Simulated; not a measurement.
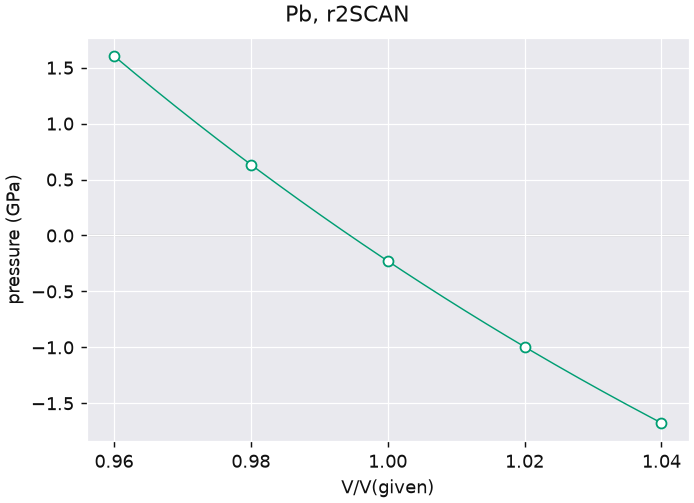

Method: periodic Kohn-Sham DFT of a crystal at fixed atoms, scaled to the stated factor times the given cell; pressure positive in compression. Level: r2SCAN, no spin-orbit coupling.

method frozen-core PAW; relativity scalar; k mesh 11×11×6; occupations Fermi–Dirac; smearing width 0.08 eV; wave cutoff 500 eV; PAW set soft_2.

Cell as given: a = 3.507 Å, b = 3.507 Å, c = 6.452 Å, α = 106.51°, β = 106.51°, γ = 59.89°; 2 atoms.

Pressure against V/V(given) for Pb, space group C2/m (No. 12).

V(given) is 32.42 Å³/atom.

The pressure falls from 1.605 GPa at V/V(given) 0.96 to −1.676 GPa at 1.04, and changes sign near 0.99. The volume at zero pressure from a fit of the pressures is 32.2 Å³/atom. The bulk modulus from that fit is 41.9 GPa.

Limits of the calculation: PAW files made with PBE; field gradient without spin-orbit coupling on heavy atoms; no gap: field gradients move with the k mesh; no spin-orbit coupling on heavy atoms; the atomic fractions, and in a volume scan the shape, are frozen while scaling, which makes layered, chain and framework solids too stiff.

Time and hardware: 5 timed runs behind this (inputs of 2 atoms) took 54 to 83 s of wall time each (median 56 s), on one thread (processor not recorded). The program was a development build.
